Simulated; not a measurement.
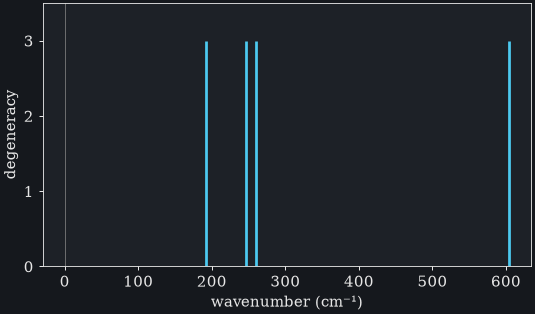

The picture above shows the zone-centre optical phonon frequencies (the three acoustic modes are left out).

Method: harmonic phonon frequencies at the zone centre with atoms at rest in the given cell, without the long-range term of polar modes, the three translations left out, imaginary frequencies are negative; plane waves with PAW datasets, Γ-centred k mesh. Level: PBE, no spin polarisation.

> For which of these solids was it computed?
A. Ti₃AlN, Pm-3m (No. 221), 14.4 Å³/atom
B. BN, Fmm2 (No. 42), 11.8 Å³/atom
C. AlGaAs₂, R3m (No. 160), 23.6 Å³/atom

A, Ti₃AlN: modes from 192.4 to 604.2 cm⁻¹. The others give: AlGaAs₂, modes from 66.3 to 347.9 cm⁻¹; BN, modes from 776.4 to 1342.3 cm⁻¹.

For AlGaAs₂, limits of the calculation: a crossing between the sampled k points may be missed; response not fully shown to be converged on the k mesh.

For BN, limits of the calculation: symmetry narrowed by fft grid; weakly bound, no dispersion correction.

For Ti₃AlN, limits of the calculation: metal sensitive to the k mesh.

Time and hardware: 3 timed runs behind this (PBE phonon) took 57 s to 26 min of wall time each, on 1 to 2 threads of AMD EPYC 9R45 (Zen 5) or Intel Xeon 6975P-C (Granite Rapids). The hosts were shared, and the program was a development build.
